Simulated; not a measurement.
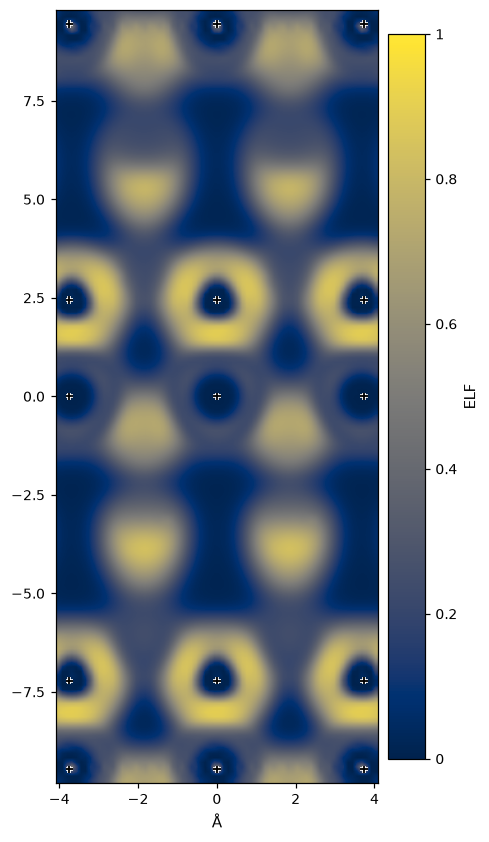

The electron localisation function on a plane through atoms (crosses mark nuclei in the plane).

Level of theory: DFT PBEsol, scalar-relativistic, plane waves, PAW.

Candidates:
A. Ru, a = 2.69 Å, b = 2.69 Å, c = 4.25 Å, α = 90.00°, β = 90.00°, γ = 120.00°. Space group P6₃/mmc; computed without spin polarisation; PAW files of the earlier set (soft_1).
B. InGaP$_{2}$, a = 3.74 Å, b = 3.74 Å, c = 18.91 Å, α = 90.00°, β = 90.00°, γ = 120.00°. Space group R3m; a cell that goes back to a database of computed crystals (as listed there, or changed since), not necessarily the ambient phase; not relaxed (largest force 0.9 eV/Å); computed pressure about 19 GPa in this cell; PAW files of the earlier set (soft_1).

### Which candidate gave the map?

Candidate B: InGaP$_{2}$ on the (010) plane of the conventional cell, which holds In, Ga and P. Ga–P (2.26 Å): the ELF peaks at about 0.90 between the atoms: a shared electron pair. In–P (2.44 Å): the ELF peaks at about 0.90 in the valence shell of P, 0.8 Å from its nucleus, and is about 0.55 at the midpoint.

Wall-clock times: PBEsol single point (4 atoms), 7.1 s on one thread of AMD EPYC 9R45 (Zen 5); PBEsol cell relaxation (2 atoms), 17 s on one thread of Intel Xeon 6975P-C (Granite Rapids). The times give a sense of scale, and aren't a controlled comparison. The hosts were shared with other jobs. The program was a development build.
